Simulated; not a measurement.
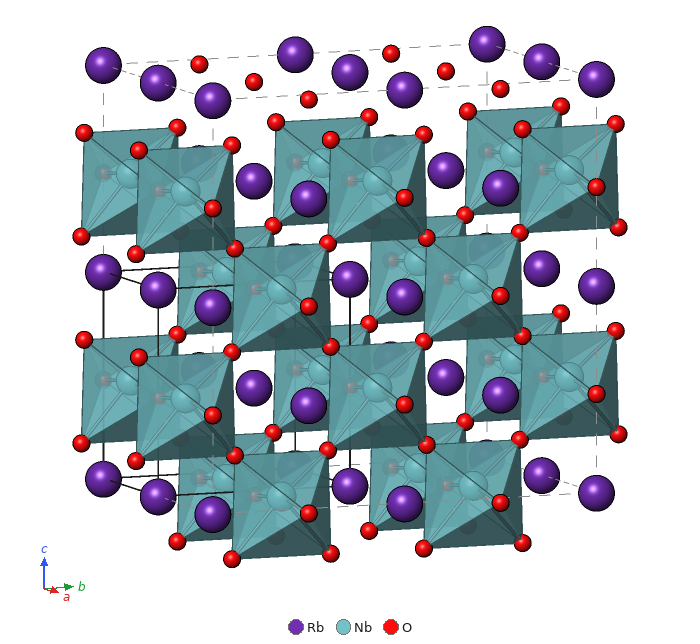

Polyhedra are drawn about Nb (bonds: Nb–O below 2.5 Å); other atoms are plain spheres.

The compound is RbNbO₃ (space group Amm2, No. 38), taken as the geometry relaxed with DFT, PBEsol, plane waves, PAW.

Sharing among the drawn polyhedra:

| site | polyhedron | corner-sharing neighbours | edge-sharing | face-sharing | bond (Å) |
| --- | --- | --- | --- | --- | --- |
| Nb | NbO6 octahedron | 6 | 0 | 0 | 1.87–2.25 |

They form a three-dimensional framework of corner-sharing octahedra.
